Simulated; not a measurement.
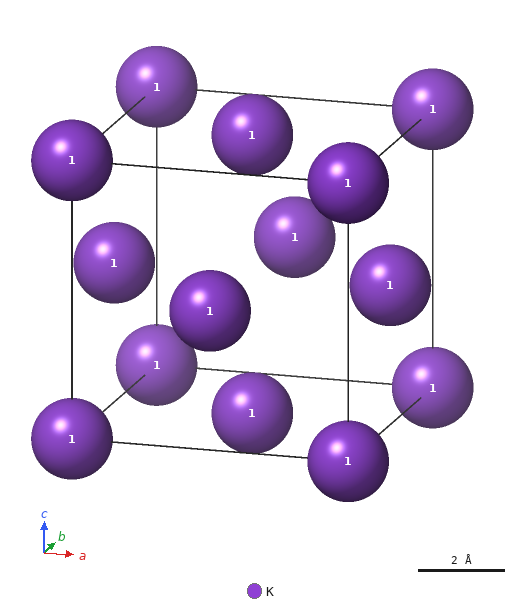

The starting point is a symmetric starting cell of K. A spheres-only model of the conventional cell (4 times the calculation's cell), seen slightly off an axis. Lengths and directions refer to the drawn axes.

Method: DFT PBEsol, scalar-relativistic, plane waves, PAW. Settings: plane-wave cutoff 420 eV; k-point mesh 12 × 12 × 12; occupations gaussian; smearing width 0.1 eV; no spin polarisation.

Change: All lengths are scaled by +4.2 % (volume +13.2 %), the atoms keeping their fractional coordinates. No relaxation follows. The starting cell wasn't computed here and needn't be at equilibrium, so the pressure needn't be due to the change alone.

Q: Predict the response.

A: The space group stays Fm-3m (No. 225). The pressure is −0.5 GPa (not all of it need come from the change, since the unchanged cell can be under pressure at this level too). All forces vanish by symmetry.

Drawn alike, the variant:

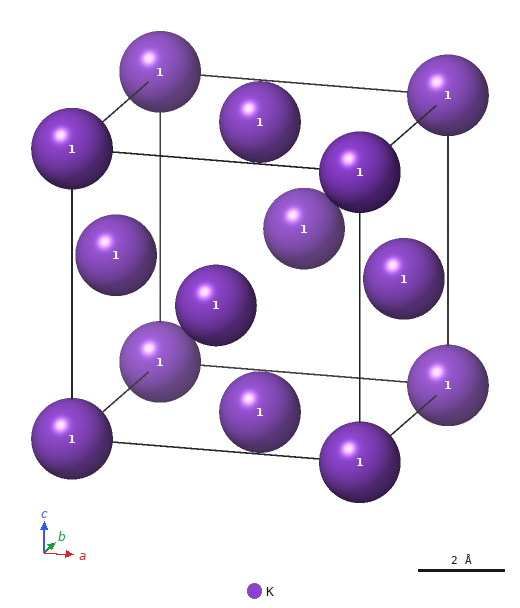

Run time: the PBEsol single point behind this took 1.6 s of wall time on one thread (processor not recorded). The program was a development build.
